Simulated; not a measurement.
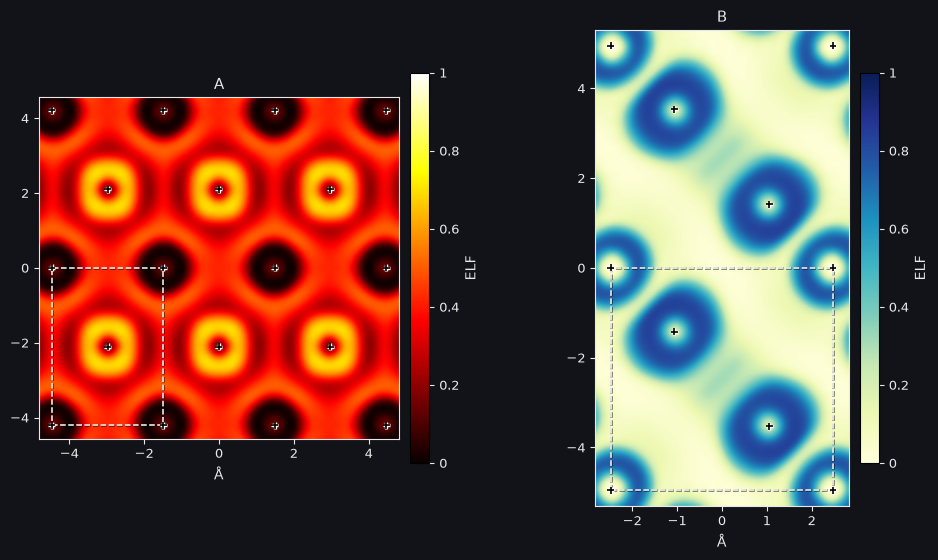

The ELF of 2 systems, each on a plane through atoms (crosses mark nuclei in the plane).

The calculation used an electronic-structure code, DFT PBEsol, scalar-relativistic, plane waves, PAW.

System 1: AlRu, the (101) plane of the conventional cell. Space group Pm-3m; a structure from a database of computed crystals, not necessarily the ambient phase; computed without spin polarisation.

System 2: TaO$_{2}$, the (001) plane of the conventional cell. Space group P4₂/mnm; a structure from a database of computed crystals, not necessarily the ambient phase.

```yaml
crystal:
  lattice:
    - [4.95094, 0.00000, 0.00000]
    - [0.00000, 4.95094, 0.00000]
    - [0.00000, 0.00000, 2.85082]
  atoms:
    - { symbol: Ta, position: [0.00000, 0.00000, 0.50000] }
    - { symbol: Ta, position: [0.50000, 0.50000, 0.00000] }
    - { symbol: O, position: [0.71344, 0.28656, 0.50000] }
    - { symbol: O, position: [0.28656, 0.71344, 0.50000] }
    - { symbol: O, position: [0.21344, 0.21344, 0.00000] }
    - { symbol: O, position: [0.78656, 0.78656, 0.00000] }
```

Which map belongs to which system?

Answer. Panel A is system 1, AlRu: the plane holds Al and Ru. Al–Ru (2.58 Å): the ELF is about 0.40 at the midpoint. Panel B is system 2, TaO$_{2}$: the plane holds Ta and O. Ta–O (2.01 Å): the ELF peaks at about 0.85 in the valence shell of O, 0.6 Å from its nucleus, and drops to about 0.20 between the two atoms (no localised pair shows between them).

Wall times: PBEsol cell relaxation (2 atoms), 3.3 s on 4 threads of Arm Neoverse V1; PBEsol single point (6 atoms), 18 s on one thread of Intel Xeon 6975P-C (Granite Rapids). Launch command of the longer: `dft run input.yaml --threads 1 --pin off --max-ram 2560MiB --backend cpu --events-out ev --progress --plain --runs-dir out`. Each time covers all that its run computed. The hosts were shared, and the program was a development build.
